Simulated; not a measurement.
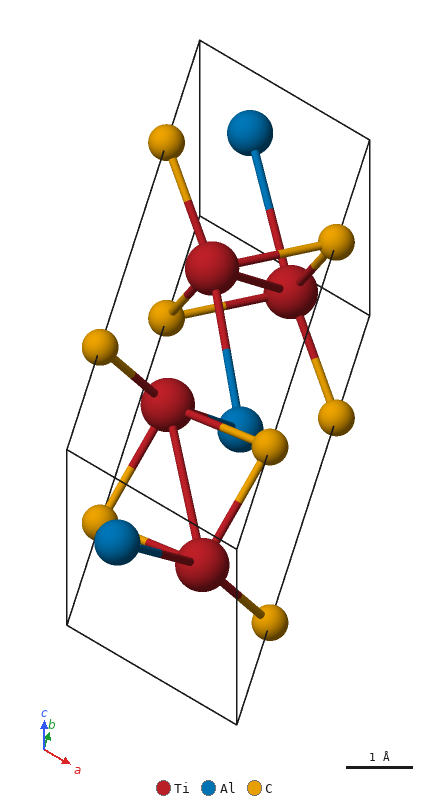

The image is a ball-and-stick drawing of a crystal, viewed from a general direction. Thin lines show the conventional unit cell, with boundary atoms drawn in all their periodic places.

Ti2AlC, space group Pm (No. 6), a = 3.04 Å, b = 13.64 Å, c = 3.04 Å, α = 90.00°, β = 120.00°, γ = 90.00°.

Calculation details: unnamed code, DFT PBEsol, scalar-relativistic, plane waves, PAW; wavefunction cutoff 420 eV, k-points about 0.13 Å⁻¹ apart, Gaussian smearing of 0.15 eV, no spin polarisation.

> How large a gap does the method give, if there is one?

No gap: in this calculation bands cross the Fermi level.

> What pressure does the calculation give for this cell?

The computed pressure is 0.1 GPa, close to zero.

The cell started as a structure listed in the Materials Project. The cell was then strained or its atoms displaced on purpose. The program was used for an electronic-structure calculation on it.

Time and hardware: the PBEsol single point behind this (8 atoms in its input) took 33 s (wall time) on 2 threads of AMD EPYC 9R45 (Zen 5), with a peak memory of 1.6 GiB. The host was shared with other jobs. The program was a development build.
